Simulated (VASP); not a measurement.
System: zincblende CdTe, space group F-43m, 2 atoms in the primitive cell.

```cif
data_structure
_symmetry_space_group_name_H-M 'F-43m'
_symmetry_Int_Tables_number 216
_cell_length_a 6.4956
_cell_length_b 6.4956
_cell_length_c 6.4956
_cell_angle_alpha 90.000
_cell_angle_beta 90.000
_cell_angle_gamma 90.000
_cell_volume 274.07
loop_
_atom_site_label
_atom_site_type_symbol
_atom_site_symmetry_multiplicity
_atom_site_Wyckoff_symbol
_atom_site_fract_x
_atom_site_fract_y
_atom_site_fract_z
_atom_site_occupancy
Cd1 Cd 4 a 0.00000 0.00000 0.00000 1
Te1 Te 4 d 0.25000 0.25000 0.75000 1
```

VASP 6.6.1; TB-mBJ, VASP PAW PBE potentials, release 64 (Cd, Te), no spin polarisation, no spin-orbit coupling, 8×8×8 k mesh, 520 eV cutoff, Gaussian smearing of 0.03 eV.

What does the calculation give for the electronic structure?

There is a gap; over the k points computed it is 1.80 eV (direct to within 0.02 eV). Within the window shown, the tallest peak of the filled states lies 1.2 eV under the valence-band top, at about 2.4 states per eV and cell.

The PAW data sets were made with another functional. Spin-orbit coupling is left out, which matters for Te. This is a model potential built to give gaps, with no total energy. The cell was relaxed beforehand with PBEsol.

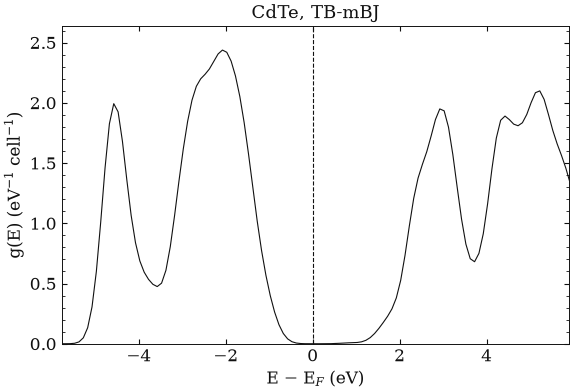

Density of states. Energies are counted from the Fermi level, put mid-gap where there is a gap. The DOS curve is built from the levels of the k mesh with Gaussians 0.55 eV wide, which also blur the band edges; ripples of that width can come from the mesh.

Cost: the TB-mBJ band structure behind this (2 atoms in its input) needed 2.8 min (wall time) on one MPI rank of Intel Xeon Platinum 8488C (Sapphire Rapids). Launch command: `mpirun -np 1 vasp_std > vasp.out`. The host was shared with other jobs.
